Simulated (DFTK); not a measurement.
# InAs (Fm-3m) in DFTK: reference runs

Aim: a first look at InAs with PBE, on the cell as given.

Program: DFTK 0.8.2. These are calculated values, not measurements. Logs are shortened: lines on timing, memory, paths and dates and some standing lists are left out, and cuts for length are marked.

### 1 The structure

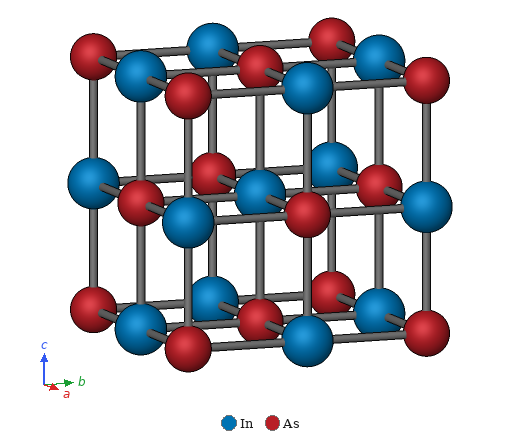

The structure, seen slightly off an axis (indium blue, arsenic red).

Measurements of this composition are mostly on another form, of space group No. 216.

### 2 Single point, PBE

run.jl reads:

```julia
using DFTK
using PseudoPotentialData
using Unitful, UnitfulAtomic
using LinearAlgebra, Printf
include("save.jl")
disable_threading()

# lattice vectors are the columns
lattice = austrip(1u"Å") * [           0.0       2.877304       2.877304;
                 2.877304            0.0       2.877304;
                 2.877304       2.877304            0.0]
symbols   = [:In, :As]
positions = [[0.5, 0.5, 0.5],
             [0.0, 0.0, 0.0]]
pseudopotentials = PseudoFamily("dojo.nc.sr.pbe.v0_4_1.standard.upf")
elements = Dict(s => ElementPsp(s, pseudopotentials) for s in unique(symbols))
atoms    = [elements[s] for s in symbols]

build_model(lattice, positions; symmetries=true) =
    model_DFT(lattice, atoms, positions;
              functionals=PBE(),
              temperature=austrip(0.05u"eV"),
              smearing=Smearing.FermiDirac(),
              symmetries)
Ecut  = 42.0  # hartree
kgrid = [8, 8, 8]
tol   = 1e-6
to_GPa = ustrip(uconvert(u"GPa", 1u"hartree/bohr^3"))

model = build_model(lattice, positions)
basis = PlaneWaveBasis(model; Ecut, kgrid)
display(basis)
scfres = self_consistent_field(basis;
                               tol,
                               nbandsalg=AdaptiveBands(model; n_bands_converge=19))
display(scfres.energies)
@printf "Fermi level: %.6f eV\n" ustrip(auconvert(u"eV", something(scfres.εF, NaN)))
forces = compute_forces_cart(scfres)
println("Forces (eV/Å)")
for (s, f) in zip(symbols, forces)
    @printf "%-3s %12.6f %12.6f %12.6f\n" s ustrip.(auconvert.(u"eV/Å", f))...
end
stress = compute_stresses_cart(scfres)
println("Stress (GPa)")
display(round.(stress * to_GPa; digits=4))
println("Levels at the first k-point (eV): ", round.(ustrip.(auconvert.(u"eV", scfres.eigenvalues[1][1:scfres.n_bands_converge])); digits=4))
save_scf!(scfres; forces, stress)
```

Potentials or basis: dojo.nc.sr.pbe.v0_4_1.standard.upf (PBE).

Launch:

```sh
julia --threads=1 run.jl  # save.jl only writes the numbers to a file and isn't shown; printed stress counts tension as positive; times include loading and compiling
```

Output:

```text
PlaneWaveBasis discretization:

    Ecut                 : 42.0 Ha
    fft_size             : (48, 48, 48), 110592 total points
    kgrid                : MonkhorstPack([8, 8, 8])
    num.   red. kpoints  : 512
    num. irred. kpoints  : 29

    Discretized Model(gga_x_pbe+gga_c_pbe, 3D):
        lattice (in Bohr)    : [0         , 5.43732   , 5.43732   ]
                               [5.43732   , 0         , 5.43732   ]
                               [5.43732   , 5.43732   , 0         ]
        unit cell volume     : 321.5 Bohr³

        atoms                : AsIn
        pseudopot. family    : PseudoFamily("dojo.nc.sr.pbe.v0_4_1.standard.upf")

        num. electrons       : 28
        spin polarization    : none
        temperature          : 0.0018375 Ha
        smearing             : DFTK.Smearing.FermiDirac()

        terms                : Kinetic()
                               AtomicLocal()
                               AtomicNonlocal()
                               Ewald(nothing)
                               PspCorrection()
                               Hartree()
                               Xc(gga_x_pbe, gga_c_pbe)
                               Entropy()
n     Energy            log10(ΔE)   log10(Δρ)   Diag   Δtime
---   ---------------   ---------   ---------   ----   ------
  1   -172.5117927638                   -1.07    5.9    20.9s
  2   -172.5217761796       -2.00       -1.61    1.0    9.05s
  3   -172.5222692230       -3.31       -1.91    2.2    10.2s
  4   -172.5222809979       -4.93       -2.56    1.3    7.17s
  5   -172.5222872382       -5.20       -3.13    3.0    9.25s
  6   -172.5222875447       -6.51       -3.19    2.1    10.2s
  7   -172.5222877452       -6.70       -3.79    1.0    6.69s
  8   -172.5222877722       -7.57       -4.38    2.2    10.4s
  9   -172.5222877734       -8.92       -4.59    2.1    9.13s
 10   -172.5222877739       -9.34       -5.25    1.7    8.47s
 11   -172.5222877739      -10.67       -5.85    2.2    15.3s
 12   -172.5222877739      -11.65       -6.23    2.2    12.7s
Energy breakdown (in Ha):
    Kinetic             118.0947703
    AtomicLocal         -126.3154584
    AtomicNonlocal      -67.1688390
    Ewald               -102.5980126
    PspCorrection       4.7234511
    Hartree             44.5414146
    Xc                  -43.7991871
    Entropy             -0.0004268

    total               -172.522287773912
Fermi level: 5.514492 eV
Forces (eV/Å)
In     -0.000000    -0.000000    -0.000000
As     -0.000000    -0.000000    -0.000000
Stress (GPa)
3×3 StaticArraysCore.SMatrix{3, 3, Float64, 9} with indices SOneTo(3)×SOneTo(3):
  0.0177  -0.0      0.0
  0.0      0.0177  -0.0
 -0.0      0.0      0.0177
Levels at the first k-point (eV): [-29.6943, -29.6943, -29.6896, -29.6896, -29.6896, -8.8211, -8.8211, -8.8039, -8.8039, -8.8039, -6.5961, 4.8334, 5.3122, 5.3122, 5.3122, 12.7063, 12.7063, 12.7063, 13.0081]
```

Wall time 4.4 min (1 thread of Intel Xeon Platinum 8259CL at 2.50GHz (Skylake/Cascade Lake), shared host); peak memory 1.8 GiB.

What came out:

```
Free energy            : -4694.5706 eV
Pressure               : 0.0 GPa
Band gap on the k mesh : none (metal or under the smearing width)
```

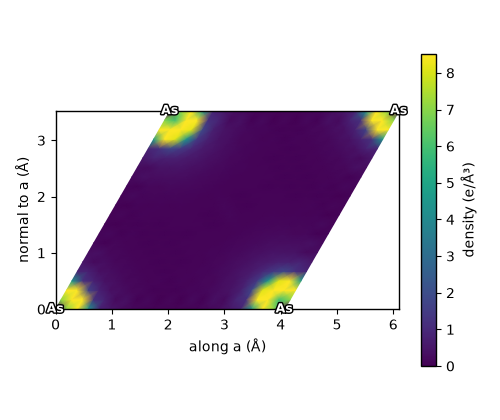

Electron density as the program wrote it (valence pseudo-density) in the ac plane at y = 0.000 (fractional), which holds As.
